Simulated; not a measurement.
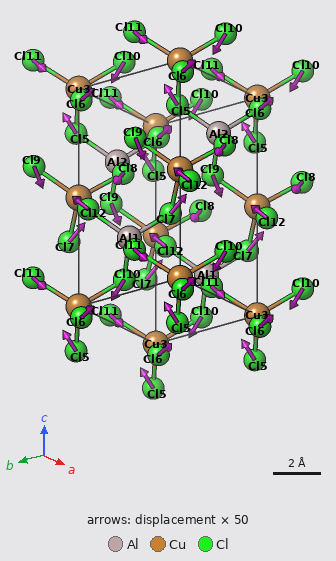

This is a relaxation of solid AlCuCl$_{4}$ (built on the database type). The starting structure is drawn; purple arrows show the displacements (the part carried along by the change of the cell is left out), magnified 50 times.

Style: ball-and-stick. Shown: the cell of the calculation, from a free direction.

Case: structure listed in a database for this formula (P-42c, No. 112).

Method: DFT PBEsol, scalar-relativistic, plane waves, PAW. Set-up: plane-wave cutoff 420 eV; k-point mesh 4 × 4 × 4; occupations gaussian; smearing width 0.02 eV; no spin polarisation; cell and atoms relaxed; force threshold 0.01 eV/Å; at most 80 steps.

Q: Which element moves most?

A: Chlorine: up to 0.022 Å, against 0.000 Å for aluminium.

Q: What did the optimiser do to the structure, and how much energy did it gain?

A: The largest moves relative to the cell, 0.022 Å, are those of Cl atoms. Al and Cu stay in place. The drawn cell changes as follows: a = b 5.435 → 5.414 Å (−0.4 %), c 9.977 → 9.878 Å (−1.0 %); the volume changes by −1.8 %. Near-neighbour distances that change, for instance: Cl–Cu 2.324 → 2.294 Å, Al–Cl 2.153 → 2.159 Å. The space group stays P-42c (No. 112). Over 2 accepted moves (3 points after the start) the energy falls by 1.9 meV per atom. Largest force component: 0.15 eV/Å at the start, 0.0059 eV/Å at the end. The pressure goes from −0.31 to 0.03 GPa. The SCF was repeated once at an unchanged geometry on a basis and grid sized afresh for the cell, which shifted the energy by 0.1 meV per atom at most. Cost: 32 s on 1 thread of AMD EPYC 9R45 96-Core Processor (Zen 5), on a shared host, peak memory 0.67 GiB.
